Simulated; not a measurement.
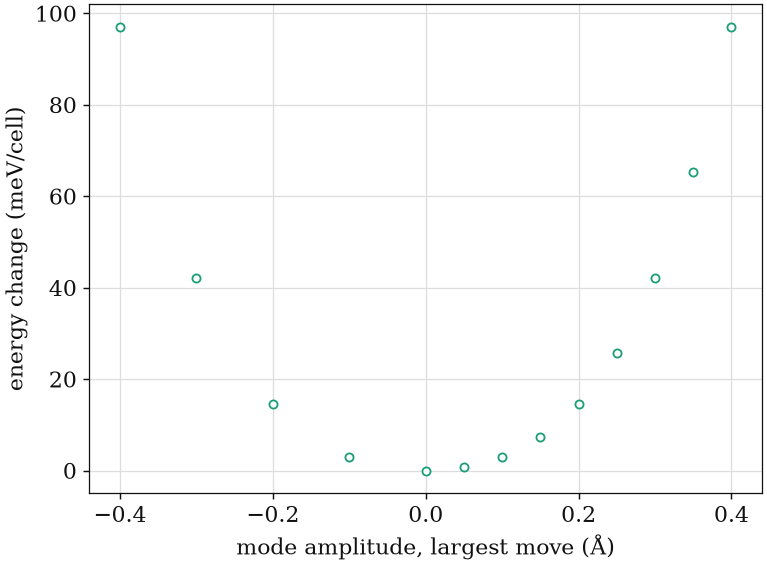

The figure shows the energy change against mode amplitude for BBr₃, space group P6_3/m (No. 176).

The given structure:
```
CELL_PARAMETERS angstrom
6.56991 0.00000 0.00000
-3.28496 5.68971 0.00000
0.00000 0.00000 7.03125
ATOMIC_POSITIONS crystal
B 0.33333 0.66667 0.25000
B 0.66667 0.33333 0.75000
Br 0.05934 0.36474 0.25000
Br 0.69459 0.05934 0.75000
Br 0.63526 0.69459 0.25000
Br 0.94066 0.63526 0.75000
Br 0.30541 0.94066 0.25000
Br 0.36474 0.30541 0.75000
```

Displacement pattern for amplitude 1 (x, y, z for each atom, in the order of the cell):
```tsv
atom	x	y	z
B1	0.00	0.00	0.00
B2	0.00	0.00	0.00
Br3	0.00	0.00	1.00
Br4	0.00	0.00	-0.50
Br5	0.00	0.00	-0.50
Br6	0.00	0.00	1.00
Br7	0.00	0.00	-0.50
Br8	0.00	0.00	-0.50
```

Method: a normal mode of the cell frozen into a crystal at growing amplitude, by plane-wave density functional theory with PAW datasets, free energies less that of the undisturbed cell, pressure positive in compression; scalar-relativistic. Level: PBEsol, no spin polarisation.

- wave cutoff: 420 eV
- k mesh: 6×6×4
- occupations: Gaussian
- smearing width: 0.05 eV
- k shift: (0, 0, 0) (mesh steps)
- start: relaxed

The points at mode amplitude −0.3, −0.1, 0.2 and 0.4 follow from computed ones by symmetry.

From this curve and the settings, what does the calculation give for the force along the mode, pressure and gap on the k mesh at the same points?

The force along the mode falls from 0.73 eV/Å at mode amplitude −0.40 Å to −0.73 eV/Å at 0.40 Å, and changes sign near 0.00 Å. The pressure goes from −0.829 GPa at mode amplitude −0.40 Å to −0.829 GPa at 0.40 Å, not monotonically, with a high of 0.007 GPa at 0.00 Å. The gap on the k mesh stays open and runs from 3.750 eV at mode amplitude −0.40 Å to 3.750 eV at 0.40 Å, with its least value, 3.704 eV, at 0.00 Å.

| mode amplitude, largest move (Å) | force along the mode (eV/Å) | pressure (GPa) | gap on the k mesh (eV) |
| --- | --- | --- | --- |
| −0.40 | 0.73 | −0.829 | 3.750 |
| −0.30 | 0.39 | −0.487 | 3.736 |
| −0.20 | 0.18 | −0.221 | 3.720 |
| −0.10 | 0.06 | −0.051 | 3.708 |
| 0.00 | 0.00 | 0.007 | 3.704 |
| 0.05 | −0.03 | −0.008 | 3.705 |
| 0.10 | −0.06 | −0.051 | 3.708 |
| 0.15 | −0.11 | −0.123 | 3.713 |
| 0.20 | −0.18 | −0.221 | 3.720 |
| 0.25 | −0.27 | −0.343 | 3.728 |
| 0.30 | −0.39 | −0.487 | 3.736 |
| 0.35 | −0.54 | −0.650 | 3.744 |
| 0.40 | −0.73 | −0.829 | 3.750 |

Time and hardware: 9 of the runs behind this (PBEsol single point; inputs of 8 atoms) took 4.9 to 16 s of wall time each (median 16 s), on 2 threads of AMD EPYC 7R43 (Zen 3). Launch command: `dft run input.yaml --threads 2 --pin off --max-ram 5120MiB --backend cpu --events-out ev --progress --plain --runs-dir out`. The hosts were shared, so the times are rough. The program was a development build.
